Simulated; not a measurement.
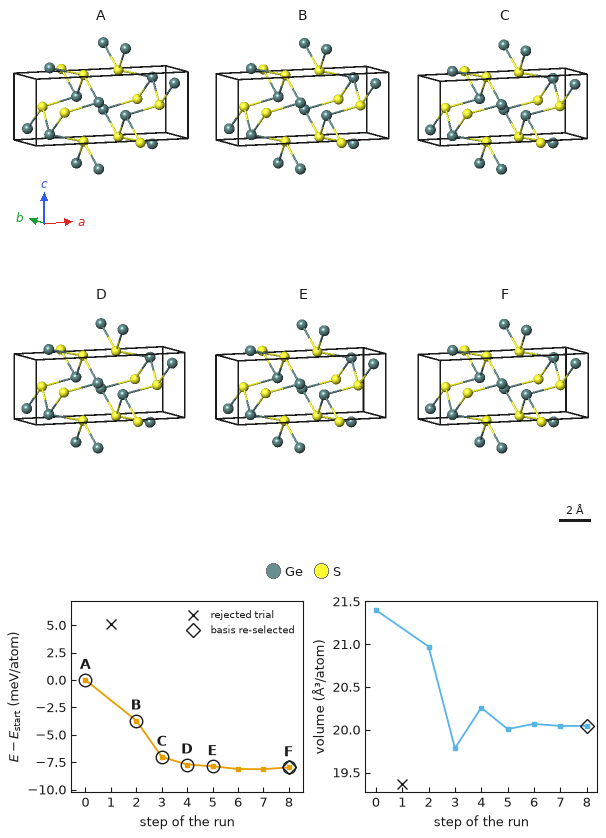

Frames of a relaxation of a crystal of GeS (built on the measured structure type), marked on the history of the run. The picture is a ball-and-stick view of the cell of the calculation, seen slightly off an axis.

Theory: DFT, PBE-D4, plane waves, PAW. Settings: plane-wave cutoff 420 eV; k-point mesh 2 × 6 × 6; occupations fermi dirac; smearing width 0.02 eV; no spin polarisation; cell and atoms relaxed; force threshold 0.005 eV/Å.

What happens along the run?

Answer. After 6 accepted moves (8 points after the start) the energy has fallen by 8.0 meV per atom. The largest force component goes from 0.01 to 0.003 eV/Å. The pressure goes from −1.57 to 0.01 GPa. The line search rejected the trial step at point 1 of the run, counted from 0. At 1 point the geometry stayed and the basis and grid were re-selected for the new cell (energy shift of 0.2 meV per atom at most each time). The largest moves relative to the cell, 0.067 Å, are those of Ge atoms. Largest moves by element: Ge 0.067 Å, S 0.023 Å. The volume changes by −6.3 %, with a 10.679 → 10.404 Å (−2.6 %), b 3.685 → 3.672 Å (−0.4 %), c 4.351 → 4.198 Å (−3.5 %). Among the contacts that change: Ge–S 2.462 → 2.453 Å. The space group stays Pnma (No. 62). Energy changes below include the shifts from bases selected anew. From step 0 to 2: Ge atoms move most (0.02 Å), volume −2.0 %, energy −3.7 meV per atom. From step 2 to 3: Ge atoms move most (0.06 Å), volume −5.7 %, energy −3.3 meV per atom. From step 3 to 4: Ge atoms move most (0.03 Å), volume +2.4 %, energy −0.7 meV per atom. From step 4 to 5: volume −1.2 %, energy −0.2 meV per atom. From step 5 to 8: volume +0.2 %, energy −0.1 meV per atom.

| step | E − E(0), meV/atom | largest force component, eV/Å | pressure, GPa | volume, Å³/atom | note |
| --- | --- | --- | --- | --- | --- |
| 0 | 0.00 | 0.0105 | -1.57 | 21.400 |  |
| 1 | 5.06 | 0.5315 | 4.34 | 19.370 | rejected |
| 2 | -3.71 | 0.0259 | -1.23 | 20.974 |  |
| 3 | -7.01 | 0.0585 | 0.71 | 19.784 |  |
| 4 | -7.71 | 0.0097 | -0.33 | 20.258 |  |
| 5 | -7.87 | 0.0484 | 0.11 | 20.008 |  |
| 6 | -8.12 | 0.0130 | -0.02 | 20.068 |  |
| 7 | -8.14 | 0.0030 | 0.01 | 20.045 |  |
| 8 | -7.97 | 0.0030 | 0.01 | 20.045 | same geometry, new basis |

Time and hardware: the PBE-D4 relaxation behind this (8 atoms in its input) needed 34 s of wall time on 4 threads of Arm Neoverse V2, with a peak memory of 0.62 GiB. Command: `dft run input.yaml --threads 4 --pin off --max-ram 7372MiB --backend cpu --events-out ev --progress --plain --runs-dir out`. The host was shared with other jobs. The program was a development build.
